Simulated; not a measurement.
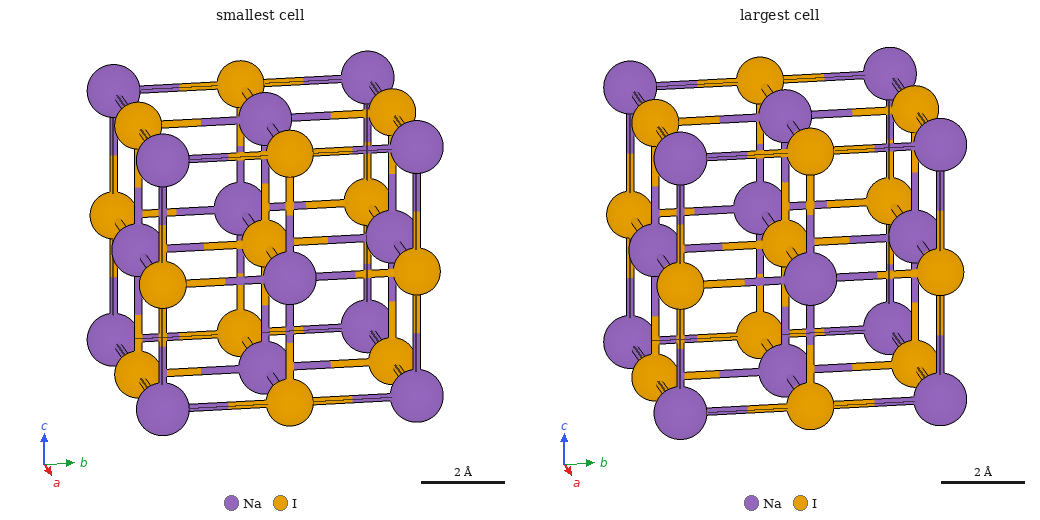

NaI, rock salt (NaCl type), space group Fm-3m (No. 225), relaxed (cell and atoms, zero pressure) with four choices of dispersion term on top of PBEsol; the smallest and the largest of the relaxed conventional cells are drawn to one scale (sticks follow a distance rule). The start was a structure as deposited in the Crystallography Open Database.

Alike in all runs: unnamed code; functional PBEsol; potentials built-in PAW; cutoff 420 eV; k mesh 7 × 7 × 7 on the run's cell of 2 atoms; occupations fermi-dirac, width 0.05 eV; no spin polarisation; no spin-orbit coupling.

| level | volume (Å³/atom) | a (Å) | gap (eV) |
| --- | --- | --- | --- |
| D4 | 31.96 | 6.347 | 3.67 |
| D3(BJ)-ATM | ? | ? | ? |
| none | 32.78 | 6.401 | 3.60 |
| D3(BJ) | 30.62 | 6.257 | 3.79 |

Question: What does D3(BJ)-ATM give?

Answer: Volume 30.85 Å³/atom; a 6.272 Å; gap 3.77 eV. That is between D3(BJ) and D4 in volume.

Question: Order the levels by the relaxed volume, smallest first.

Answer: D3(BJ) (30.62 Å³/atom), D3(BJ)-ATM (30.85 Å³/atom), D4 (31.96 Å³/atom), none (32.78 Å³/atom). Rows within a few tenths of a per cent can't be told apart.

Gaps are the least found on the k-mesh, which misses some points of high symmetry; where the band edges lie there, the true gap is smaller, at times by an eV.

Caveat: the plane-wave basis is chosen anew once the cell has moved, so the energies of steps on either side of that aren't comparable; spin-orbit coupling is left out, which shifts the gaps of compounds of heavy elements; semilocal functionals give gaps below the measured ones.

Time and hardware: 4 timed runs behind this (inputs of 2 atoms) took 7.2 to 9 s of wall time each, on one thread of Intel Xeon at 2.3 GHz. Of these: PBEsol cell relaxation, 7.2 s; PBEsol+D3(BJ) cell relaxation, 7.8 s; PBEsol+D4 cell relaxation, 8.9 s. Launch command: `dft run input.yaml --threads 1 --pin off --max-ram 3584MiB --backend cpu --events-out ev --progress --plain --runs-dir out`. This isn't a like-for-like benchmark. The hosts were shared, so the times are rough. The program was a development build.
